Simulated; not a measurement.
**Two runs on AgSbTe$_{2}$**

System: AgSbTe$_{2}$ (R-3m, 4 atoms in the cell).
Method of the first run: DFT PBE, scalar-relativistic, plane waves, PAW, no spin polarisation.

The structure derives from an entry of the Crystallography Open Database. Text and figures count atoms from 1; the logs count them from 0 in places.

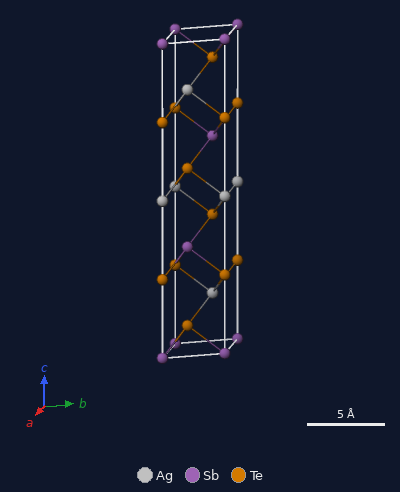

Figure 1. The structure as given in the input (ball-and-stick view of the cell 3 times as large as that of the calculation, set on its symmetry axes, seen slightly off an axis).

## The input, the first run
```yaml
crystal:
  lattice:
    - [2.1449009143, 1.2383591202, 7.00533]
    - [-2.1449009143, 1.2383591202, 7.00533]
    - [0.0, -2.4767182405, 7.00533]
  atoms:
    - { symbol: Ag, position: [0.5, 0.5, 0.5] }
    - { symbol: Sb, position: [0.0, 0.0, 0.0] }
    - { symbol: Te, position: [0.24998, 0.24998, 0.24998] }
    - { symbol: Te, position: [0.75002, 0.75002, 0.75002] }
basis:
  ecutwfc: 420
kpoints:
  mp_grid: { grid: [6, 6, 6] }
hamiltonian:
  xc: pbe
scf:
  occupations: { method: gaussian, width: 0.1 }
output:
  forces: true
  stress: true
  eigenvalues: true
```

Hardware: 1 thread of an Arm (aarch64) CPU, shared host.

## Output, shortened to warnings, some set-up lines, iterations and results (the first run)
```
Basis set: ecut = 420 eV, 2171 PW (Γ), FFT grids on a1−a3, a2−a3, a3, exchange–correlation on 60×60×100 points (8 copies of the dense FFT grid, shifted against one another)
Symmetry: 12 space group operations
k-points: 32 of 216
Initial density: superposition of atomic densities (neutral atoms: chi_scale 0, normalization atom), corrected by the library's trained network
[...]
SCF iter   1: F=—  HF=-28035.188674 eV  |F-HF|=—  |Δ(HF+E_count)|=         —  Δρ=9.09e-4  dr2=1.04e-3  ethr=1.77e-3  ⟨swp⟩=7.7  Hψ=5441  notcnv=0  defer=2
SCF iter   2: F=—  HF=-28035.189499 eV  |F-HF|=—  |Δ(HF+E_count)|=   8.25e-4  Δρ=5.41e-4  dr2=9.28e-4  ethr=1.58e-6  ⟨swp⟩=3.1  Hψ=2984  notcnv=0  defer=2
SCF iter   3: F=—  HF=-28035.189295 eV  |F-HF|=—  |Δ(HF+E_count)|=   2.04e-4  Δρ=1.42e-4  dr2=1.64e-5  ethr=1.41e-6  ⟨swp⟩=2.0  Hψ=2144  notcnv=0  defer=2
SCF iter   4: F=—  HF=-28035.189315 eV  |F-HF|=—  |Δ(HF+E_count)|=   2.01e-5  Δρ=3.98e-5  dr2=1.98e-6  ethr=2.48e-8  ⟨swp⟩=2.0  Hψ=2145  notcnv=0  defer=2
SCF iter   5: F=—  HF=-28035.189316 eV  |F-HF|=—  |Δ(HF+E_count)|=   8.70e-7  Δρ=1.26e-5  dr2=1.42e-7  ethr=3.00e-9  ⟨swp⟩=2.0  Hψ=2146  notcnv=0  defer=2
SCF iter   6: F=-28035.189316 eV  HF=-28035.189316 eV  |F-HF|=1.74e-8  |Δ(HF+E_count)|=   8.48e-8  Δρ=5.74e-6  dr2=3.25e-8  ethr=1.52e-10  ⟨swp⟩=9.9  Hψ=5961  notcnv=0
SCF 1 converged in 6 iterations: F = -28035.189316 eV  dr2 = 3.25e-8
SCF converged after 6 iterations
Free energy (F): -28035.189316 eV
Harris-Foulkes:  -28035.189316 eV  (|F-HF|=1.74e-8)
Internal energy: -28035.183101 eV  (E = F + TS)
E sigma→0 (E₀):  -28035.186208 eV
Entropy (-TS):   -0.006215 eV (-1.554 meV/atom)
Fermi energy:    10.878387 eV
--- Per-component energies (eV) ---
  E_band       = -973.225805
  E_kinetic    = 1095.962912
  E_local      = -6763.920567  (includes V_loc(G=0)·N_el)
  E_nonlocal   = -177.255257
  E_hartree    = 3538.598398
  E_xc         = -571.549053
  E_vxc        = -538.870891  (∫ρ·V_xc dr)
  E_paw        = -17802.577963  (= ΣΔE_a)
  E_vpaw       = -1666.328745  (= ΣTr[D̂ρ^β])
  E_aug_tail   = -0.000024  (compensation charges beyond the density's cutoff)
  E_ewald      = -7354.441547
  E_smearing   = -0.006215  (= −TS)
  E_closure    = -0.000000  (closes the sum)
  Σ components = -28035.189316   (vs F -28035.189316, Δ=0.00e0)
--- Forces (eV/Å), atoms counted from 1 ---
  atom   1  Ag     0.00000000    -0.00000000     0.00000000
  atom   2  Sb     0.00000000     0.00000000    -0.00000000
  atom   3  Te     0.00000000     0.00000000    -0.59145616
  atom   4  Te     0.00000000    -0.00000000     0.59145616
  max |Σ_I F_I| component: 1.11e-16 eV/Å
--- Stress (GPa, compression-positive) ---
        2.590507       0.000000       0.000000
        0.000000       2.590507       0.000000
        0.000000       0.000000       1.999991
  P = ⅓ Tr σ = 2.3937 GPa (23.937 kbar)
```

For the second run the input was changed thus:
```diff
-    - [2.1449009143, 1.2383591202, 7.00533]
-    - [-2.1449009143, 1.2383591202, 7.00533]
-    - [0.0, -2.4767182405, 7.00533]
+    - [2.1646125537, 1.2497396405, 6.9646290327]
+    - [-2.1646125537, 1.2497396405, 6.9646290327]
+    - [0.0, -2.4994792811, 6.9646290327]
-    - { symbol: Te, position: [0.24998, 0.24998, 0.24998] }
-    - { symbol: Te, position: [0.75002, 0.75002, 0.75002] }
+    - { symbol: Te, position: [0.2331569338, 0.2331569338, 0.2331569338] }
+    - { symbol: Te, position: [0.7668430662, 0.7668430662, 0.7668430662] }
-  mp_grid: { grid: [6, 6, 6] }
+  mp_grid: { grid: [12, 12, 12] }
+  populations: true
```

What does this change do to the results?

With the same functional and potentials, the second run lies 71.4 meV per atom higher (other lines of the input change too). The pressure goes from 2.39 to 0.71 GPa. The largest force goes from 0.591 to 1.495 eV/Å. The volume per atom goes from 27.91 to 28.26 Å³. The number of SCF iterations is the same. The irreducible k-points go from 32 to 189. The plane waves at Γ go from 2171 to 2207.

## Output, shortened to warnings, some set-up lines, iterations and results (the second run)
```
Basis set: ecut = 420 eV, 2207 PW (Γ), FFT grids on a1−a3, a2−a3, a3, exchange–correlation on 60×60×100 points (8 copies of the dense FFT grid, shifted against one another)
Symmetry: 12 space group operations
k-points: 189 of 1728
Initial density: superposition of atomic densities (neutral atoms: chi_scale 0, normalization atom), corrected by the library's trained network
[...]
SCF iter   1: F=—  HF=-28034.903561 eV  |F-HF|=—  |Δ(HF+E_count)|=         —  Δρ=1.10e-3  dr2=1.72e-3  ethr=1.77e-3  ⟨swp⟩=8.0  Hψ=31772  notcnv=0
SCF iter   2: F=—  HF=-28034.903960 eV  |F-HF|=—  |Δ(HF+E_count)|=   3.98e-4  Δρ=4.06e-4  dr2=2.16e-4  ethr=2.61e-6  ⟨swp⟩=2.9  Hψ=15090  notcnv=0
SCF iter   3: F=—  HF=-28034.903924 eV  |F-HF|=—  |Δ(HF+E_count)|=   3.58e-5  Δρ=2.15e-4  dr2=8.77e-5  ethr=3.27e-7  ⟨swp⟩=2.0  Hψ=12699  notcnv=0
SCF iter   4: F=—  HF=-28034.903894 eV  |F-HF|=—  |Δ(HF+E_count)|=   2.97e-5  Δρ=3.94e-5  dr2=1.46e-6  ethr=1.33e-7  ⟨swp⟩=2.0  Hψ=12691  notcnv=0
SCF iter   5: F=—  HF=-28034.903895 eV  |F-HF|=—  |Δ(HF+E_count)|=   7.38e-7  Δρ=1.56e-5  dr2=2.56e-7  ethr=2.22e-9  ⟨swp⟩=3.0  Hψ=13493  notcnv=0
SCF iter   6: F=-28034.903895 eV  HF=-28034.903895 eV  |F-HF|=1.17e-9  |Δ(HF+E_count)|=   3.82e-8  Δρ=3.15e-6  dr2=8.51e-9  ethr=1.52e-10  ⟨swp⟩=10.0  Hψ=34950  notcnv=0
SCF 1 converged in 6 iterations: F = -28034.903895 eV  dr2 = 8.51e-9
SCF converged after 6 iterations
Free energy (F): -28034.903895 eV
Harris-Foulkes:  -28034.903895 eV  (|F-HF|=1.17e-9)
Internal energy: -28034.895870 eV  (E = F + TS)
E sigma→0 (E₀):  -28034.899883 eV
Entropy (-TS):   -0.008024 eV (-2.006 meV/atom)
Fermi energy:    10.610840 eV
--- Per-component energies (eV) ---
  E_band       = -994.173672
  E_kinetic    = 1093.449358
  E_local      = -7227.139102  (includes V_loc(G=0)·N_el)
  E_nonlocal   = -179.218800
  E_hartree    = 3760.307593
  E_xc         = -571.066822
  E_vxc        = -538.273513  (∫ρ·V_xc dr)
  E_paw        = -17800.853722  (= ΣΔE_a)
  E_vpaw       = -1663.614537  (= ΣTr[D̂ρ^β])
  E_aug_tail   = -0.000057  (compensation charges beyond the density's cutoff)
  E_ewald      = -7110.374318
  E_smearing   = -0.008024  (= −TS)
  E_closure    = -0.000000  (closes the sum)
  Σ components = -28034.903895   (vs F -28034.903895, Δ=0.00e0)
--- Forces (eV/Å), atoms counted from 1 ---
  atom   1  Ag    -0.00000000    -0.00000000     0.00000000
  atom   2  Sb    -0.00000000     0.00000000     0.00000000
  atom   3  Te    -0.00000000    -0.00000000     1.49529755
  atom   4  Te     0.00000000     0.00000000    -1.49529755
  max |Σ_I F_I| component: 2.31e-18 eV/Å
--- Stress (GPa, compression-positive) ---
        1.454765       0.000000       0.000000
        0.000000       1.454765       0.000000
        0.000000       0.000000      -0.785218
  P = ⅓ Tr σ = 0.7081 GPa (7.081 kbar)
--- Löwdin populations: 4 sites ---
  site symbol       q [e]
     0     Ag     18.5237
     1     Sb     14.8093
     2     Te     16.2197
     3     Te     16.2197
  spilling = 0.003449 (of n_electrons = 66.000000)
```

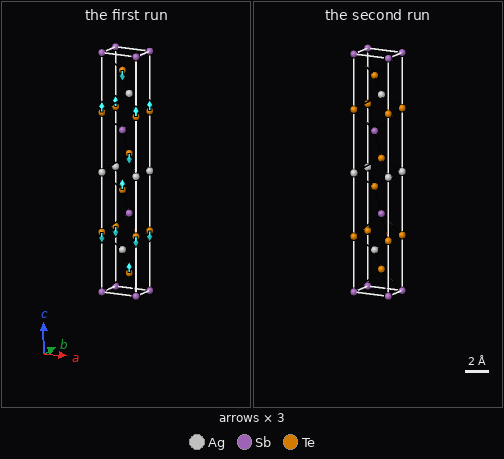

Figure 2. The two input geometries at one scale (ball-and-stick view of the cell 3 times as large as that of the calculation, set on its symmetry axes, seen slightly off an axis). The teal arrows on the first give the shifts of the atoms relative to the cell, magnified 3 times. The largest moves relative to the cell, 0.35 Å, are those of Te atoms. Sb and Ag stay in place. The volume changes by +1.3 %, with a = b 4.290 → 4.329 Å (+0.9 %), c 21.016 → 20.894 Å (−0.6 %). Among the contacts that change: Sb–Te 3.034 → 3.260 Å, Ag–Te 3.033 → 2.860 Å.

## The two runs side by side

```tsv
quantity	the first run	the second run
outcome	converged	converged
free energy per atom (eV)	−7008.7973	−7008.7260
energy per atom, smearing taken to zero (eV)	−7008.7966	−7008.7250
gap on the mesh (eV)	0.00	0.00
pressure (GPa)	2.39	0.71
volume per atom (Å³)	27.91	28.26
largest force (eV/Å)	0.591	1.495
SCF iterations	6	6
irreducible k-points	32	189
plane waves at Γ	2171	2207
wall time (shared host)	14 s	96 s
```
